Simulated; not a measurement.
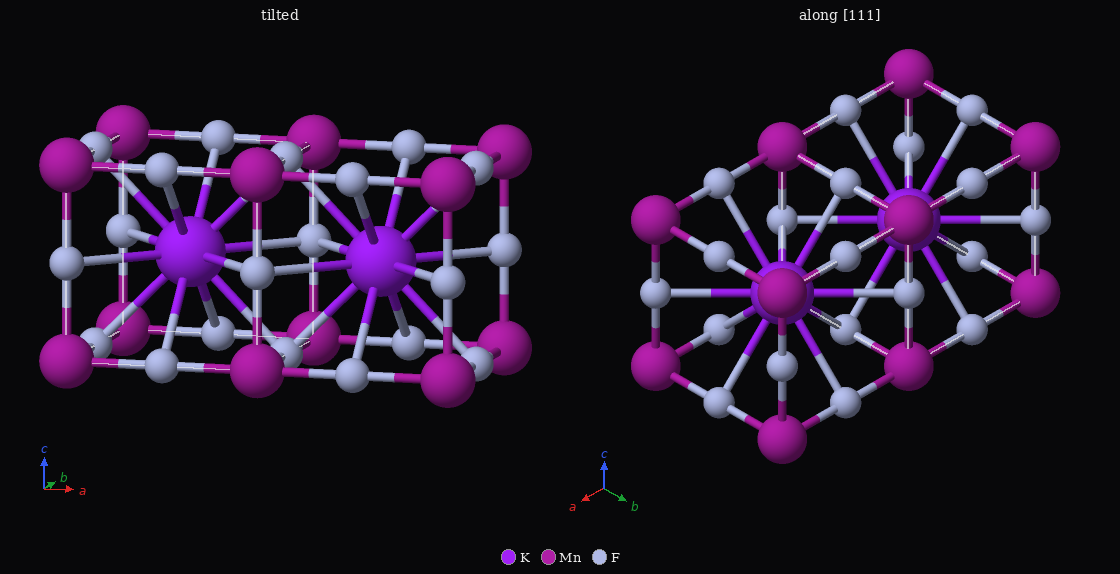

Crystal structure, ball-and-stick style, seen slightly off an axis and along [111]. 2×1×1 cells are drawn; the solid outline is the conventional unit cell. Cell: a = 4.187 Å, b = 4.187 Å, c = 4.187 Å, α = 90.00°, β = 90.00°, γ = 90.00°.

Its composition is KMnF3. The atoms follow space group Pm-3m (No. 221); the Bravais lattice is primitive cubic. This arrangement goes by the name cubic perovskite. It has 5 atoms to the cell (1 K, 1 Mn, 3 F). K bonds to twelve F in a cuboctahedral arrangement at about 3.0 Å. Each Mn has six F in an octahedral arrangement at about 2.1 Å. Around each F lie four K and two Mn in a distorted octahedral arrangement (about 3.0 Å to K, 2.1 Å to Mn). The bonds build a three-dimensional framework.

Origin of the cell: a measured structure from the Crystallography Open Database. Earlier steps of the study may have refined or changed the cell and positions. It went into a calculation with the program.

The PBE single point behind this (5 atoms in its input) needed 15 s (wall time) on one thread of Arm Neoverse V2, with a peak memory of 0.42 GiB. The host was shared with other jobs. The program was a development build.
